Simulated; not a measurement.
System: a (100) slab cut from CoSi (P2_13), ended by CoSi planes, 24 atoms in the cell. Starting structure of the relaxation:

```cif
data_structure
_symmetry_space_group_name_H-M 'P 1'
_symmetry_Int_Tables_number 1
_cell_length_a 4.4303
_cell_length_b 4.4303
_cell_length_c 27.0059
_cell_angle_alpha 90.000
_cell_angle_beta 90.000
_cell_angle_gamma 90.000
_cell_volume 530.06
loop_
_atom_site_label
_atom_site_type_symbol
_atom_site_fract_x
_atom_site_fract_y
_atom_site_fract_z
_atom_site_occupancy
Co1 Co 0.64503 0.14503 0.27772 1
Si1 Si 0.84318 0.65682 0.27965 1
Si2 Si 0.15682 0.15682 0.31022 1
Co2 Co 0.35497 0.64503 0.31216 1
Co3 Co 0.85497 0.85497 0.35974 1
Si3 Si 0.65682 0.34318 0.36168 1
Si4 Si 0.34318 0.84318 0.39225 1
Co4 Co 0.14503 0.35497 0.39418 1
Co5 Co 0.64503 0.14503 0.44177 1
Si5 Si 0.84318 0.65682 0.44370 1
Si6 Si 0.15682 0.15682 0.47427 1
Co6 Co 0.35497 0.64503 0.47621 1
Co7 Co 0.85497 0.85497 0.52379 1
Si7 Si 0.65682 0.34318 0.52573 1
Si8 Si 0.34318 0.84318 0.55630 1
Co8 Co 0.14503 0.35497 0.55823 1
Co9 Co 0.64503 0.14503 0.60582 1
Si9 Si 0.84318 0.65682 0.60775 1
Si10 Si 0.15682 0.15682 0.63832 1
Co10 Co 0.35497 0.64503 0.64026 1
Co11 Co 0.85497 0.85497 0.68784 1
Si11 Si 0.65682 0.34318 0.68978 1
Si12 Si 0.34318 0.84318 0.72035 1
Co12 Co 0.14503 0.35497 0.72228 1
```

Method: DFT PBE, scalar-relativistic, plane waves, PAW, no spin polarisation, 8×8×1 k mesh, 420 eV cutoff.

What does the potential across the slab give for the work function?

The work function is 4.54 eV, the same on both faces. The two vacuum levels agree, so the slab has no net dipole along its normal. The outermost atoms are 11.8 Å apart, which leaves 15.2 Å of vacuum in a cell 27.0 Å high.

The run has no spin polarisation, so a magnetic state may lie lower.

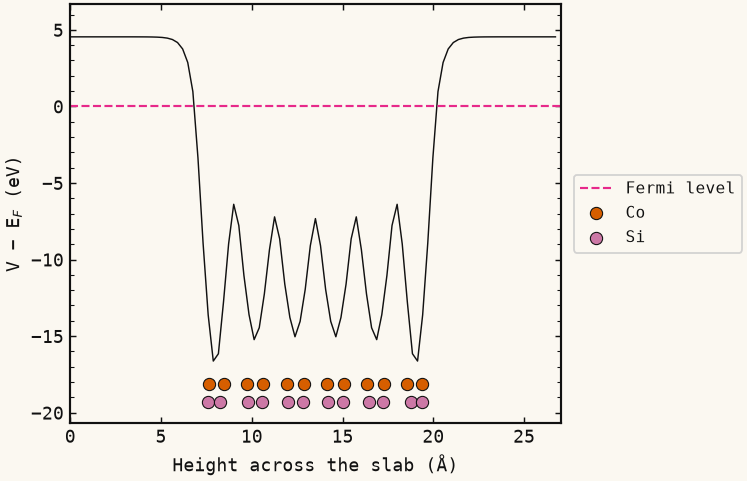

Plane-averaged electrostatic potential energy of an electron across the slab; circles at the bottom mark the heights of the atoms (positions after relaxation).

The PBE relaxation behind this (24 atoms in its input) took 13 min of wall time on 4 threads of Arm Neoverse V2, with a peak memory of 3.1 GiB. Command: `dft run input.yaml --threads 4 --pin off --max-ram 8192MiB --backend cpu --events-out ev --progress --plain --runs-dir out`. The host was shared, and the program was a development build.
